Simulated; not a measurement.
System: GaP, space group P6_3mc (No. 186).

The given structure:
```
CELL_PARAMETERS angstrom
3.76456 0.00000 0.00000
-1.88228 3.26020 0.00000
0.00000 0.00000 6.21457
ATOMIC_POSITIONS crystal
Ga 0.66667 0.33333 0.50031
Ga 0.33333 0.66667 0.00031
P 0.66667 0.33333 0.87369
P 0.33333 0.66667 0.37369
```

Calculation: optical phonons of an insulator on the approach to the zone centre along x, y and z with the field of polar modes, imaginary frequencies are negative; plane waves with PAW datasets. Level: PBEsol, no spin polarisation.

wave cutoff 420 eV; k mesh 12×12×6; occupations fixed; pressure 5 GPa.

Predict the polar optical modes, transverse and longitudinal, for each direction of approach to the zone centre.

Along x the polar lines lie at 379.1, 380.9, 408.6 cm⁻¹; along y the polar lines lie at 379.1, 380.9, 408.6 cm⁻¹; along z the polar lines lie at 380.9, 410.4 cm⁻¹ (lines above 2 % of the strongest).

```tsv
at	frequency (cm⁻¹)	degeneracy	dipole strength ((D/Å)²/amu)
x	67.9	2	0
x	238.7	1	0
x	374.9	2	0
x	379.1	1	9.25
x	380.9	1	7.83
x	392.3	1	0
x	408.6	1	7.83
y	67.9	2	0
y	238.7	1	0
y	374.9	2	0
y	379.1	1	9.25
y	380.9	1	7.83
y	392.3	1	0
y	408.6	1	7.83
z	67.9	2	0
z	238.7	1	0
z	374.9	2	0
z	380.9	2	15.7
z	392.3	1	0
z	410.4	1	9.25
```

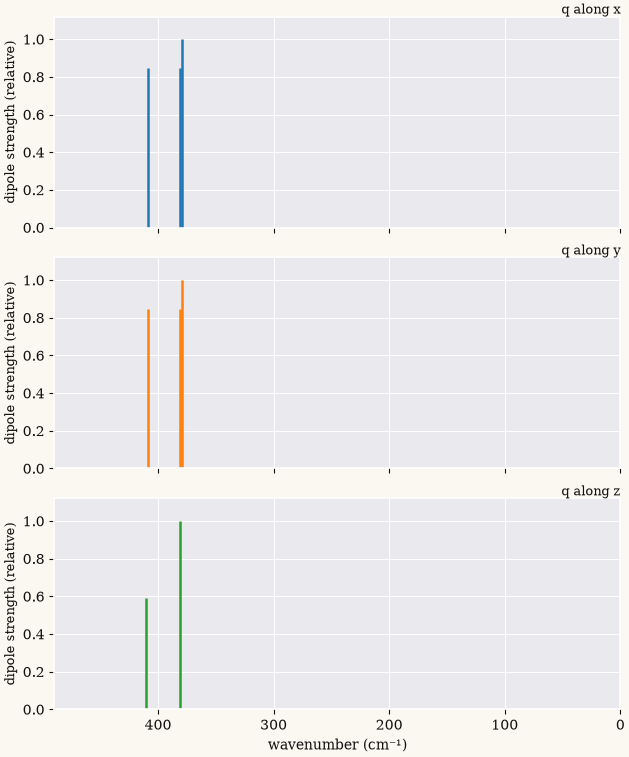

Each panel is scaled to its strongest line.

Caveats: response not fully shown to be converged on the k mesh.

Cost: the PBEsol phonon run behind this took 8.4 min of wall time on one thread of Arm Neoverse V1, with a peak memory of 1.9 GiB. The command was `dft run input.yaml --threads 1 --pin off --max-ram 3072MiB --backend cpu --events-out ev --progress --plain --runs-dir out`. The host was shared with other jobs. The program was a development build.
